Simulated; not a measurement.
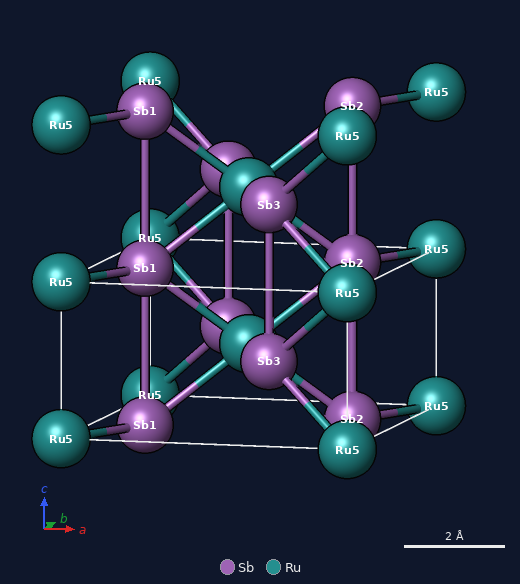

This is a crystal of Sb₂Ru (set up in Pnnm). The picture is a ball-and-stick view of the cell of the calculation, repeated 1 × 1 × 2 with one cell outlined, seen slightly off an axis.

Method: DFT PBEsol, scalar-relativistic, plane waves, PAW. (plane-wave cutoff 420 eV; k-point mesh 6 × 6 × 12; occupations gaussian; smearing width 0.1 eV; no spin polarisation)

Change: Equal strain along all axes, +6.0 %, is applied. The cell is then held and the atoms relaxed.

The input:
```yaml
crystal:
  lattice:
    - [6.3149010882, 0.0, 0.0]
    - [0.0, 7.0640089724, 0.0]
    - [0.0, 0.0, 3.3660541443]
  atoms:
    - { symbol: Sb, position: [0.1868203374, 0.3578594242, 0.0] }
    - { symbol: Sb, position: [0.8131796626, 0.6421405758, 0.0] }
    - { symbol: Sb, position: [0.6868203374, 0.1421405758, 0.5] }
    - { symbol: Sb, position: [0.3131796626, 0.8578594242, 0.5] }
    - { symbol: Ru, position: [0.0, 0.0, 0.0] }
    - { symbol: Ru, position: [0.5, 0.5, 0.5] }
basis:
  ecutwfc: 420
kpoints:
  mp_grid: { grid: [6, 6, 12] }
hamiltonian:
  xc: pbesol
scf:
  occupations: { method: gaussian, width: 0.1 }
output:
  forces: true
  stress: true
  eigenvalues: true
  write_density: true
  write_potential: true
  elf: true
  volumetric_format: npy
relax:
  adjacent_minimum: "off"
  f_tol: 0.008
  max_steps: 40
```

Run as
```bash
dft run input.yaml --threads 1 --pin off --max-ram 2560MiB --backend cpu --events-out ev --progress --plain --runs-dir out
```

**Predict the response.**

The energy rises by 224 meV per atom. The pressure goes from 0.0 to −14.9 GPa. The principal stresses (compression positive) are −12.8 GPa along c and −16.0 GPa across it. The drawn cell changes as follows: a 5.957 → 6.315 Å (+6.0 %), b 6.664 → 7.064 Å (+6.0 %), c 3.176 → 3.366 Å (+6.0 %); the volume changes by +19.1 %. The largest moves relative to the cell, 0.051 Å, are those of Sb1, Sb2, Sb3 and Sb4. Sb2 goes roughly along −a. Ru stays in place. Among the bonded contacts that change: Sb–Sb 2.885 → 3.125 Å, Sb–Sb 3.176 → 3.366 Å, Ru–Sb 2.617 → 2.802 Å, Ru–Sb 2.648 → 2.768 Å. The space group stays Pnnm (No. 58).

Drawn alike, the variant:

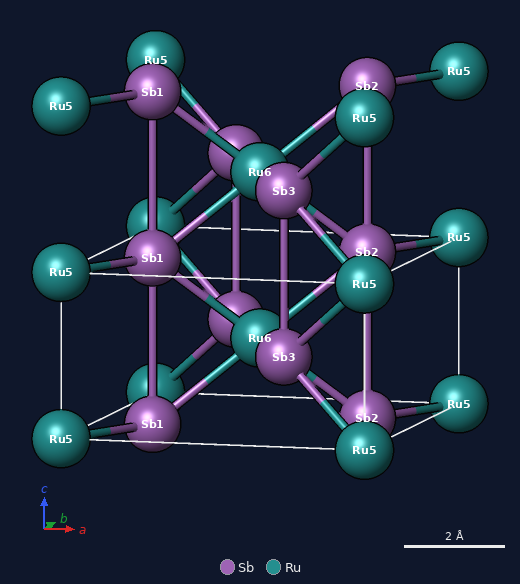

Wall times with 6 atoms in the input, where recorded: PBEsol single point, 43 s; PBEsol relaxation, 4 min. They ran on one thread of Arm Neoverse V2. Each time covers all that its run computed. The hosts were shared, so the times are rough. The program was a development build.
